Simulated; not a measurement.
## Electronic structure of TlSi31 (cell charge −1, with a compensating background) (cell with a defect) in real space

```cif
data_structure
_symmetry_space_group_name_H-M 'P 1'
_symmetry_Int_Tables_number 1
_cell_length_a 9.4117
_cell_length_b 9.4117
_cell_length_c 9.4117
_cell_angle_alpha 109.471
_cell_angle_beta 109.471
_cell_angle_gamma 109.471
_cell_volume 641.77
loop_
_atom_site_label
_atom_site_type_symbol
_atom_site_fract_x
_atom_site_fract_y
_atom_site_fract_z
_atom_site_occupancy
Tl1 Tl 0.74933 0.99884 0.99909 1
Si1 Si 0.74961 0.74489 0.25038 1
Si2 Si 0.00049 0.74485 0.99933 1
Si3 Si 0.74946 0.49895 0.49925 1
Si4 Si 0.00369 0.50401 0.25352 1
Si5 Si 0.24945 0.49894 0.99922 1
Si6 Si 0.74961 0.25006 0.74522 1
Si7 Si 0.00366 0.25312 0.50440 1
Si8 Si 0.25477 0.25323 0.25356 1
Si9 Si 0.49536 0.24997 0.99931 1
Si10 Si 0.00053 0.99894 0.74526 1
Si11 Si 0.24944 0.99892 0.49923 1
Si12 Si 0.49539 0.99892 0.25037 1
Si13 Si 0.24445 0.74806 0.74840 1
Si14 Si 0.49852 0.74800 0.49416 1
Si15 Si 0.49854 0.49376 0.74840 1
Si16 Si 0.48182 0.99904 0.99943 1
Si17 Si 0.49808 0.74743 0.24574 1
Si18 Si 0.74950 0.73127 0.99935 1
Si19 Si 0.50309 0.50116 0.50155 1
Si20 Si 0.74954 0.49689 0.25071 1
Si21 Si 0.00099 0.49698 0.99944 1
Si22 Si 0.49807 0.24533 0.74782 1
Si23 Si 0.74953 0.25042 0.49724 1
Si24 Si 0.01713 0.26646 0.26686 1
Si25 Si 0.24745 0.25044 0.99936 1
Si26 Si 0.74952 0.99901 0.73153 1
Si27 Si 0.00098 0.99904 0.49736 1
Si28 Si 0.24745 0.99901 0.25072 1
Si29 Si 0.99599 0.74746 0.74786 1
Si30 Si 0.25159 0.75248 0.50142 1
Si31 Si 0.25159 0.50106 0.75276 1
```

All numbers below come from DFT PBEsol, scalar-relativistic, plane waves, PAW.

Core electrons are frozen (PAW), and the valence fields are smoothed inside the atomic spheres.

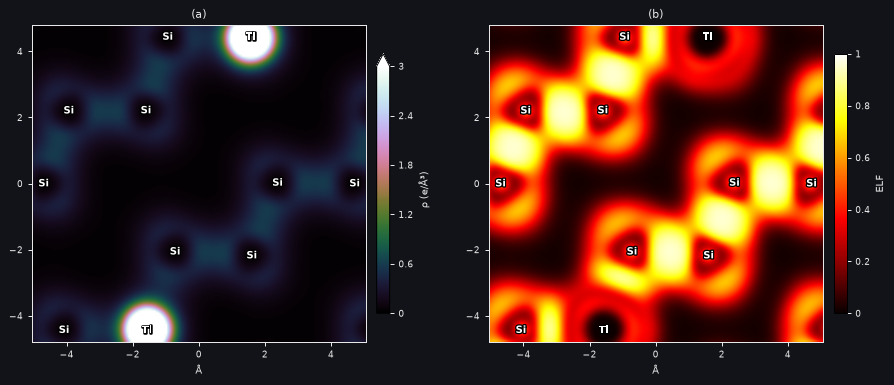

Figure 1. (a) valence electron density; (b) ELF on the (011̄) plane of the calculation cell.

Interpret the plot.

Answer. The section cuts through Tl and Si sites.
Si–Si (2.33 Å): ρ at the midpoint is about 0.58 e/Å³; the ELF peaks at about 0.95 between the atoms: localised, covalent bonding.
Tl–Si (2.52 Å): ρ is about 0.51 e/Å³ halfway; the ELF peaks at about 0.90 in the valence shell of Si, 0.9 Å from its nucleus, and is about 0.50 at the midpoint.
Between the atoms the lowest density in this plane is 0.02 e/Å³.

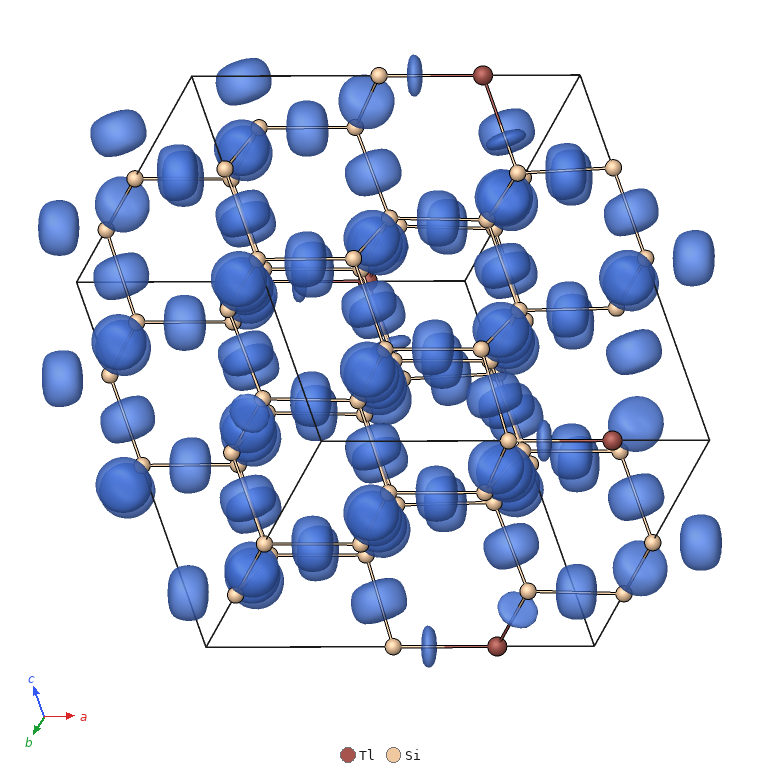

Figure 2. Isosurface of the ELF at 0.8 (blue), seen at an oblique angle. Core shells and regions of very low density are left out. Sticks mark near contacts.

Describe the localisation domains.

Answer. The ELF exceeds this value in 60 regions between bonded Si–Si atoms (shared pairs) and four lobes of the valence shell of Si pointing towards Tl (polar bonds), counted in one cell of 32 atoms. Any copies at cell faces, edges or corners count once.


Si–Si (2.32 Å): the ELF peaks at about 0.95 between the atoms: a covalent bond.

The PBEsol relaxation behind this (32 atoms in its input) needed 2.6 min of wall time on 4 threads of Intel Xeon at 2.7 GHz, with a peak memory of 1.9 GiB. Launch command: `dft run input.yaml --threads 4 --pin off --max-ram 8192MiB --backend cpu --events-out ev --progress --plain --runs-dir out`. The host was shared, so the time is rough. The program was a development build.
